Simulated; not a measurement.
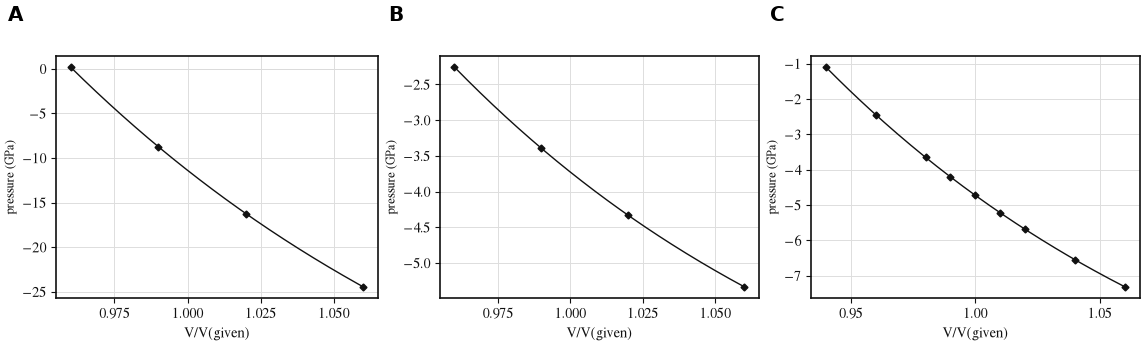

Each panel shows the pressure against V/V(given) for one of these solids: BaGaSnH, P3m1 (No. 156), 24.8 Å³/atom; CaSi₂, P-3m1 (No. 164), 22.3 Å³/atom; NbRu₃, Pm-3m (No. 221), 14.6 Å³/atom.

How it was computed, with an electronic-structure code: periodic Kohn-Sham DFT of a crystal at fixed atoms, scaled to the stated factor times the given cell; pressure positive in compression, energy less spherical unpolarised free atoms. Level: LDA.

### Which panel belongs to which solid?

A is NbRu₃ (pressure from −24.4 GPa to 0.2 GPa); B is BaGaSnH (pressure from −5.334 GPa to −2.257 GPa); C is CaSi₂ (pressure from −7.313 GPa to −1.098 GPa).

For BaGaSnH, limits of the calculation: PAW files made with PBE; field gradient without spin-orbit coupling on heavy atoms; no spin-orbit coupling on heavy atoms; small gap, it may come from the mesh; the volumes run don't bracket the minimum of the energy, so any equilibrium value is extrapolated; shape and atomic fractions are frozen while scaling, which makes layered, chain and framework solids too stiff.

For CaSi₂, limits of the calculation: PAW files made with PBE; no gap: field gradients move with the k mesh; the volumes run don't bracket the minimum of the energy, so any equilibrium value is extrapolated; shape and atomic fractions are frozen while scaling, which makes layered, chain and framework solids too stiff.

For NbRu₃, limits of the calculation: field gradient without spin-orbit coupling on heavy atoms; no gap: field gradients move with the k mesh.

Timing: 17 timed runs behind this (inputs of 3 to 4 atoms) needed 5.5 to 35 s of wall time each (median 11 s), on one thread of Arm Neoverse V1. Launch command: `dft run input.yaml --threads 1 --pin off --max-ram 4096MiB --backend cpu --events-out ev --progress --plain --runs-dir out`. The hosts were shared with other jobs. The program was a development build.
